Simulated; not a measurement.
Ti: several calculations on one system

### Relaxation

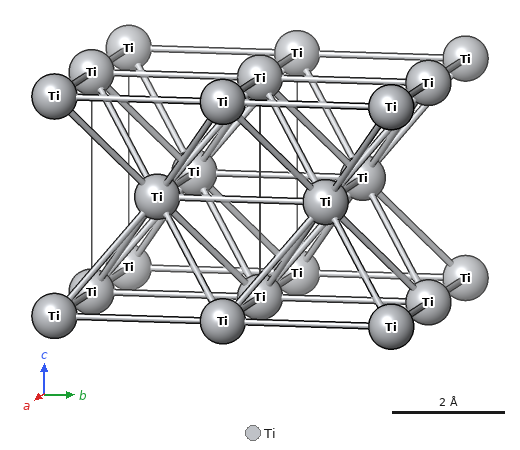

Solid Ti (set up in I4/mmm), before the relaxation. Style: ball-and-stick. Shown: the cell of the calculation, repeated 2 × 2 × 1 with one cell outlined, slightly off an axis.

Case: biaxial strain in the a-b plane of +6.0 %; c and atoms relaxed.

Theory: DFT PBE, scalar-relativistic, plane waves, PAW.

The input:
```yaml
crystal:
  lattice:
    - [2.179378574, 2.179378574, 0.0]
    - [-2.179378574, 2.179378574, 0.0]
    - [0.0, 0.0, 3.9640017837]
  atoms:
    - { symbol: Ti, position: [0.0, 0.0, 0.0] }
    - { symbol: Ti, position: [0.5, 0.5, 0.5] }
basis:
  ecutwfc: 420
kpoints:
  mp_grid: { grid: [18, 18, 12] }
hamiltonian:
  xc: pbe
scf:
  occupations: { method: gaussian, width: 0.1 }
output:
  forces: true
  stress: true
  eigenvalues: true
relax:
  adjacent_minimum: "off"
  f_tol: 0.008
  max_steps: 40
  cell: { stress_tol: 0.015, fix: [a, b, gamma] }
```

Run as
```bash
dft run input.yaml --threads 1 --pin off --max-ram 2560MiB --backend cpu --events-out ev --progress --plain --runs-dir out
```

Question: Where does the relaxation end?

Answer: No atom moves by more than 0.005 Å relative to the cell. Cell: a = b unchanged at 3.082 Å, c 3.964 → 3.739 Å (−5.7 %). Volume −5.7 %. Among the contacts that change: Ti1–Ti2 2.946 → 2.871 Å. The space group stays I4/mmm (No. 139). The energy falls by 38.7 meV per cell of the calculation in 4 accepted moves (6 points after the start). All forces vanish by symmetry, so only the cell relaxes. Pressure: −7.50 GPa at the start and −2.36 GPa at the end. At 2 points the geometry stayed and the basis and grid were re-selected for the new cell (energy shift of 0.3 meV per cell of the calculation at most each time). Cost: 60 s on 1 thread of Intel(R) Xeon(R) Platinum 8488C (Sapphire Rapids), with other jobs on the host, peak memory 0.59 GiB.

The end point in the same view:

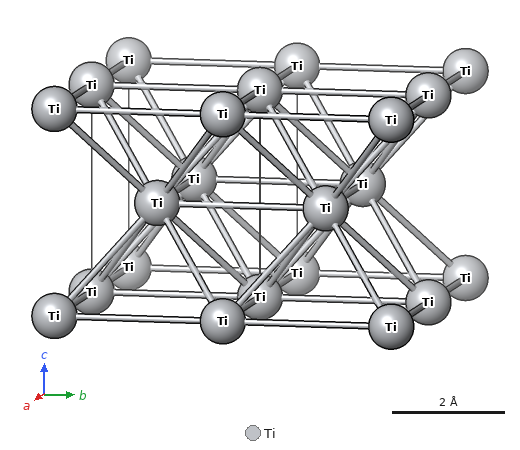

### Relaxation

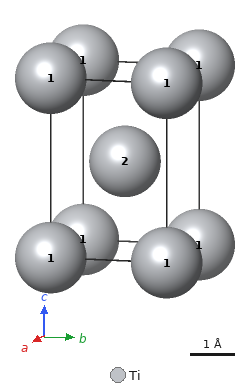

A crystal of Ti (set up in I4/mmm), before the relaxation. The picture is a spheres-only view of the cell of the calculation, seen slightly off an axis.

Case: biaxial strain in the a-b plane of -4.0 %; c and atoms relaxed.

The calculation used an electronic-structure code, DFT PBE, scalar-relativistic, plane waves, PAW.

Input
```yaml
crystal:
  lattice:
    - [1.9737768218, 1.9737768218, 0.0]
    - [-1.9737768218, 1.9737768218, 0.0]
    - [0.0, 0.0, 4.2107238865]
  atoms:
    - { symbol: Ti, position: [0.0, 0.0, 0.0] }
    - { symbol: Ti, position: [0.5, 0.5, 0.5] }
basis:
  ecutwfc: 420
kpoints:
  mp_grid: { grid: [18, 18, 12] }
hamiltonian:
  xc: pbe
scf:
  occupations: { method: gaussian, width: 0.1 }
output:
  forces: true
  stress: true
  eigenvalues: true
relax:
  adjacent_minimum: "off"
  f_tol: 0.008
  max_steps: 40
  cell: { stress_tol: 0.015, fix: [a, b, gamma] }
```

Launched with:
```bash
dft run input.yaml --threads 1 --pin off --max-ram 2560MiB --backend cpu --events-out ev --progress --plain --runs-dir out
```

Where does the relaxation end?

Answer. The atoms keep their places relative to the cell (all moves are under 0.005 Å). The drawn cell changes as follows: a = b unchanged at 2.791 Å, c 4.211 → 4.372 Å (+3.8 %); the volume changes by +3.8 %. Near-neighbour distances that change, for instance: Ti1–Ti2 2.886 → 2.945 Å. The space group stays I4/mmm (No. 139). Over 2 accepted moves (3 points after the start) the energy falls by 10.2 meV per atom. All forces vanish by symmetry, so only the cell relaxes. The pressure goes from 6.80 to 2.14 GPa. At 1 point the geometry stayed and the basis and grid were re-selected for the new cell (energy shift of 0.1 meV per atom at most each time).

The end point in the same view:

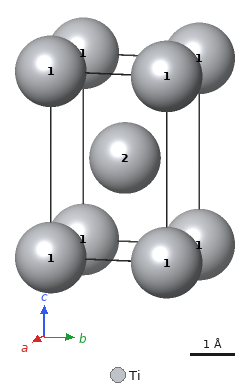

### A change

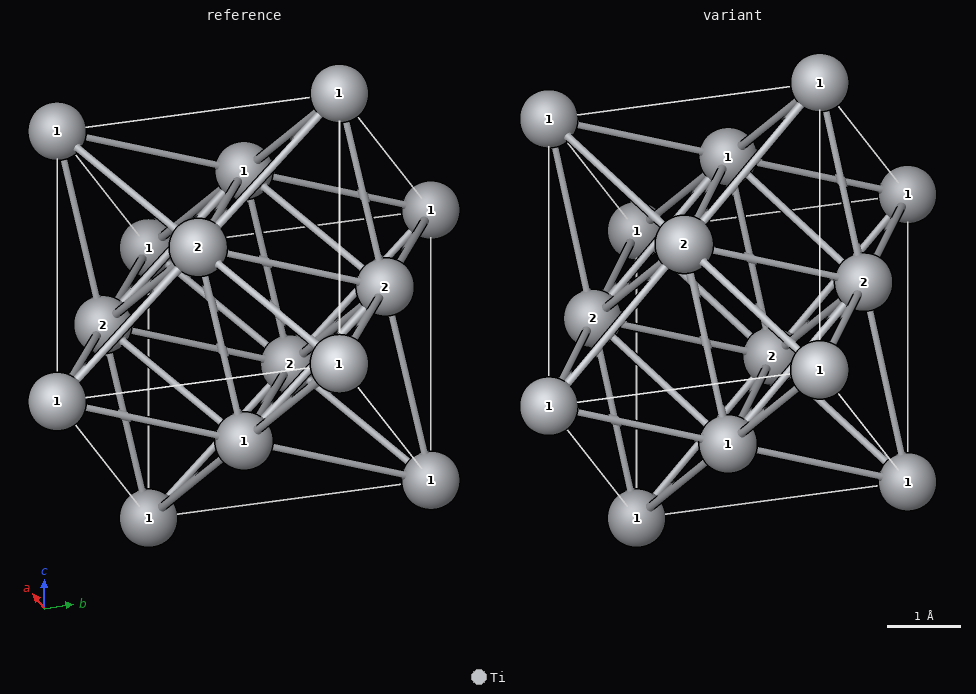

Left: a crystal of Ti (set up in Fm-3m). Right: the same structure after one change, at the same scale. The picture is a ball-and-stick view of the conventional cell (2 times the calculation's cell), seen from a free direction. Lengths and directions refer to the drawn axes.

Theory: DFT PBE, scalar-relativistic, plane waves, PAW. (plane-wave cutoff 420 eV; k-point mesh 18 × 18 × 12; occupations gaussian; smearing width 0.1 eV; no spin polarisation)

Which change leads from the left to the right?

Answer. Biaxial strain in the a–b plane, −4.0 %, is applied. The c axis and the atoms are relaxed.

How do the computed properties respond?

Answer. The drawn cell changes as follows: a = b 4.112 → 3.948 Å (−4.0 %), c 4.112 → 4.372 Å (+6.3 %); the volume changes by −2.0 %. The atoms keep their places relative to the cell (all moves are under 0.005 Å). Some distances before and after: Ti–Ti 2.908 → 2.791 to 2.945 Å. The space group (tolerance 0.01 Å) goes from Fm-3m (No. 225) to I4/mmm (No. 139). Energy change: +15.5 meV per atom. The pressure goes from 0.0 to 2.1 GPa. The principal stresses (compression positive) are 0.0 GPa along c and 3.2 GPa across it.

### Series

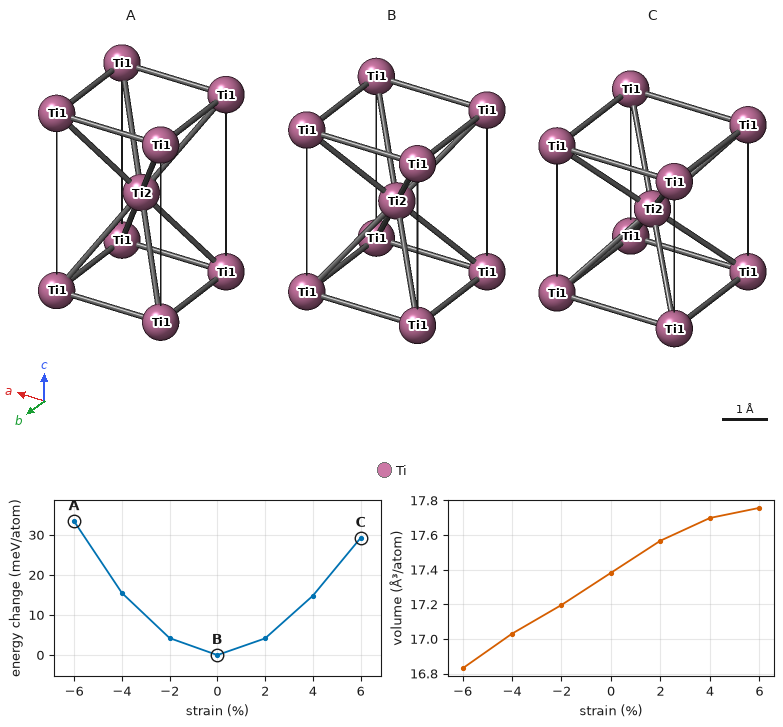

Members of a series of calculations on crystalline Ti (set up in Fm-3m), marked on the first curve. Style: ball-and-stick. Shown: the cell of the calculation, from a free direction.

All numbers below come from DFT PBE, scalar-relativistic, plane waves, PAW. Settings: plane-wave cutoff 420 eV; k-point mesh 18 × 18 × 12; occupations gaussian; smearing width 0.1 eV; no spin polarisation.

### Which kind of strain is it, and how does the structure respond?

Biaxial strain in the a–b plane, c and atoms relaxed. A (strain −6.0 %): energy change 33.4 meV/atom, volume 16.83 Å³ per atom. B (strain 0.0 %): energy change 0.0 meV/atom, volume 17.38 Å³ per atom. C (strain 6.0 %): energy change 29.2 meV/atom, volume 17.76 Å³ per atom. The rest compares A with C. The volume changes by +5.5 %, with a = b 2.733 → 3.082 Å (+12.8 %), c 4.506 → 3.739 Å (−17.0 %). Some distances before and after: Ti–Ti 2.733 → 3.082 Å, Ti–Ti 2.968 → 2.871 Å.
